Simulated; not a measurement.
Consider MnRh.

Space group P4/mmm; spin-polarised. Net moment 3.4 μB in the 2-atom cell of the calculation; other magnetic orders weren't tried.

The calculation's input:

```
crystal:
  lattice:
    - [2.7789296501, 0.0, 0.0]
    - [0.0, 2.7789296501, 0.0]
    - [0.0, 0.0, 3.56]
  atoms:
    - { symbol: Mn, position: [0.0, 0.0, 0.0], spin: 4.0 }
    - { symbol: Rh, position: [0.5, 0.5, 0.5] }
magnetization:
  spin_polarized: true
basis:
  ecutwfc: 420
  fft_grid_basis: typed
kpoints:
  mp_grid: { grid: [12, 12, 10] }
hamiltonian:
  xc: pbe
scf:
  occupations: { method: gaussian, width: 0.05 }
output:
  forces: true
  stress: true
  eigenvalues: true
  bader: true
  write_density: true
  volumetric_format: npy
  populations: true
  elf: true
```

Command:

```sh
dft run input.yaml --threads 2 --pin off --max-ram 4096MiB --backend cpu --events-out ev --progress --plain --runs-dir out
```

The picture shows the conventional cell (a = 2.78 Å, b = 2.78 Å, c = 3.56 Å, α = 90.00°, β = 90.00°, γ = 90.00°).

These are results of an electronic-structure code, DFT PBE, scalar-relativistic, plane waves, PAW, not measurements.

**What will a map of ρ − Σ ρ(atoms) show?**

Mn–Rh (2.65 Å): Δρ is +0.04 e/Å³ at the midpoint.
- Mn–Mn (2.78 Å): Δρ is −0.009 e/Å³ at the midpoint.
- Rh–Rh (2.78 Å): Δρ is +0.04 e/Å³ at the midpoint.
- Over the whole cell, outside the masked cores, the largest gain, 0.05 e/Å³, lies 1.5 Å from a rhodium nucleus and 1.9 Å from a manganese one, and the largest loss lies at the edge of the masked core of Rh.
- In all about 0.19 e an atom is rearranged against the free atoms.
- Bader charges: Mn +0.66 and Rh −0.66 e. Among metals such charges hang on how the charge between the atoms is shared out.

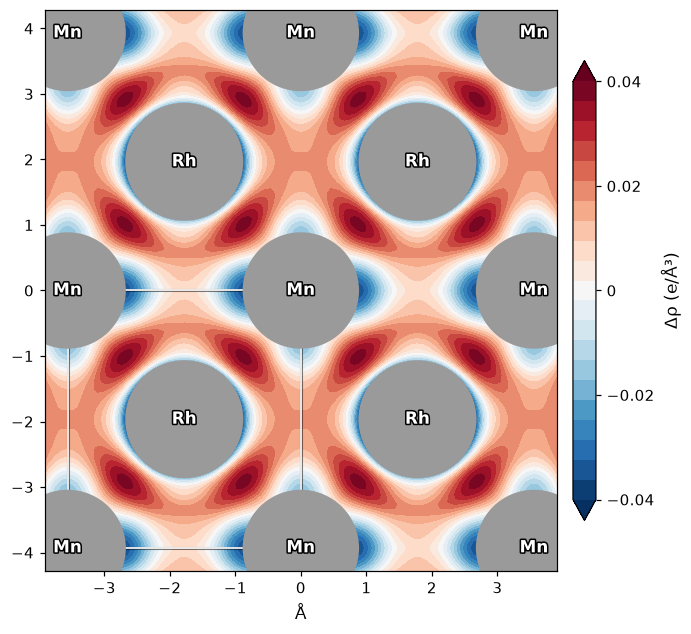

Computed deformation density: a map on the (110) plane of the conventional cell, with grey discs over the atomic cores.

Cores are masked to 0.9 Å (Mn) and 0.9 Å (Rh).

In a PAW calculation such maps are meaningful between the atoms, not at the nuclei.

Run time: 8 s on 2 threads of Intel(R) Xeon(R) 6975P-C (Granite Rapids), with other jobs on the host, peak memory 0.48 GiB.
